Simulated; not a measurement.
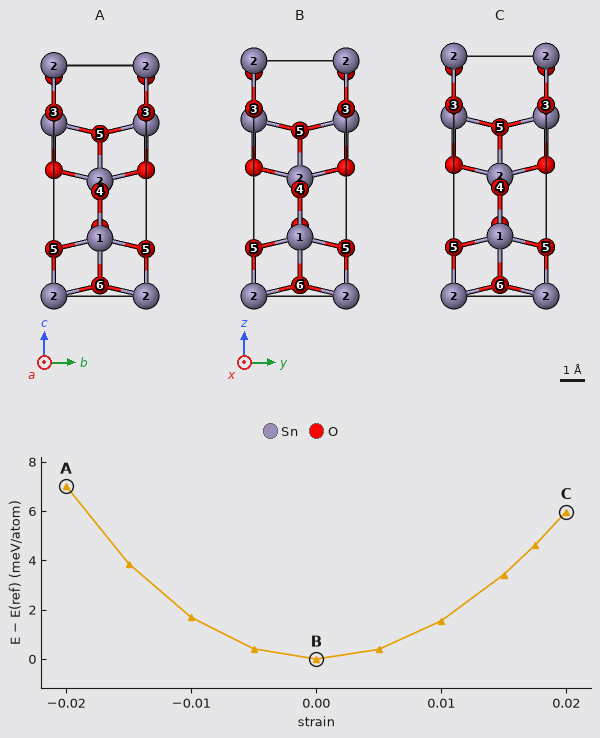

Energy scan for crystalline SnO$_{2}$ (I4_1/amd), in which the cell is strained along z alone, with the atoms kept at their fractional coordinates. x, y and z are the Cartesian axes of the input. The lettered frames are marked on the plot. Style: ball-and-stick. Shown: the conventional cell (2 times the calculation's cell), along the a axis. Lengths and directions refer to the drawn axes.

Theory: DFT r2SCAN, scalar-relativistic, plane waves, PAW. (plane-wave cutoff 500 eV; k-point mesh 10 × 10 × 10; occupations gaussian; smearing width 0.05 eV; no spin polarisation). Energies (free energies at the smearing named) are counted from the relaxed crystal.

Q: Describe the profile.

A: The lowest computed point lies at the strain 0.00 (0.00 meV/atom). The end points stand at 7.02 meV/atom (−0.02) and 5.98 meV/atom (0.02). The curvature at zero strain, (1/V) d²E/dε², is about 380 GPa; it is C₃₃ with clamped ions. The distortion keeps the space group I4_1/amd. At the strain −0.02 the cell of the drawing goes c 10.204 → 10.000 Å.

Cost: 10 of the runs behind this (r2SCAN single point; inputs of 6 atoms) took 15 to 25 s of wall time each (median 25 s), on 1 to 2 threads of Arm Neoverse V2 or Intel Xeon at 2.7 GHz. The hosts were shared, and the program was a development build.
